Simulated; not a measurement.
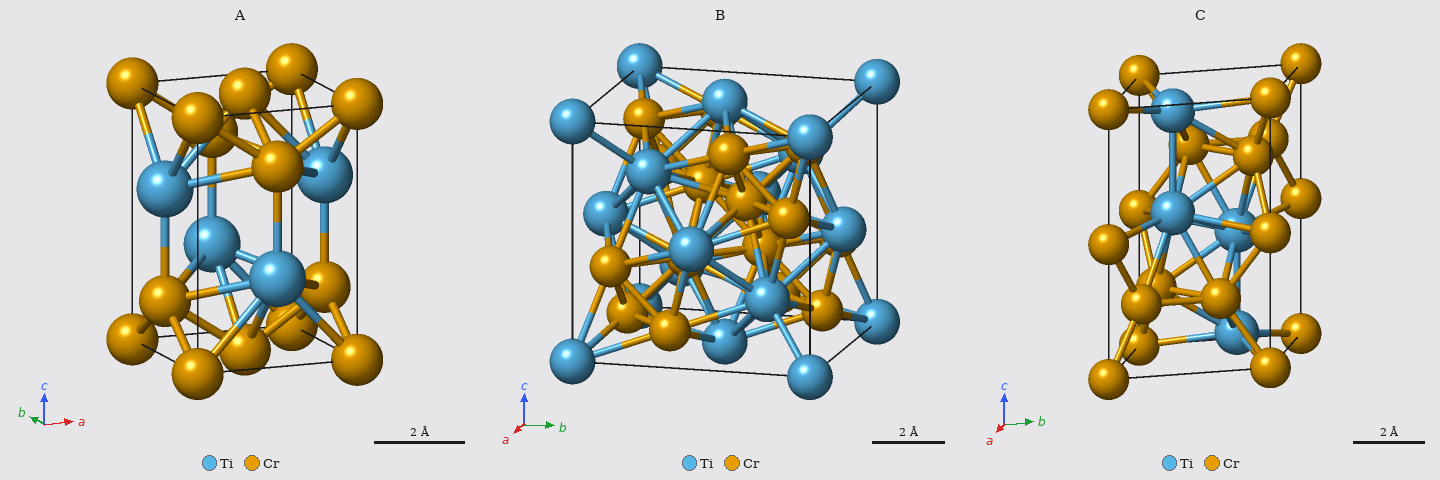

Three structures of TiCr2, each relaxed to rest (conventional cells in solid outline, small ones repeated, each panel with its own scale). Method: DFT PBE, scalar-relativistic, plane waves, PAW, without spin polarisation (spin-restricted runs, not always the ground states).

Give the type and space group of each panel.

A: 6 atoms a cell on a primitive tetragonal lattice, P4/nmm; B: cubic Laves phase (C15, MgCu₂ type), Fd-3m; C: 12 atoms a cell on a primitive hexagonal lattice, P6_3/mmc.

Which of these is lowest in energy, and how far above it do the others lie?

B, then C (+18 meV/atom) and A (+485 meV/atom), energies at zero smearing.

Collect the results in a table.

| panel | structure | E − E(lowest) (meV/atom) | volume (Å³/atom) | gap (eV) |
| --- | --- | --- | --- | --- |
| B | Fd-3m | 0 | 13.5 | metal |
| C | P6_3/mmc | 18 | 13.5 | metal |
| A | P4/nmm | 485 | 14.5 | metal |

Some of these may be structure types tried for this composition rather than known phases, and the most stable form need not be among them. Gaps are taken on the k-mesh, the band path or extra points of each run.

Time and hardware: 3 timed runs behind this (PBE cell relaxation; inputs of 6 to 12 atoms) needed 14 s to 2.1 min of wall time each, on one thread of AMD EPYC 9B45 (Zen 5) or Intel Xeon 6975P-C (Granite Rapids). The hosts were shared, so the times are rough. The program was a development build.
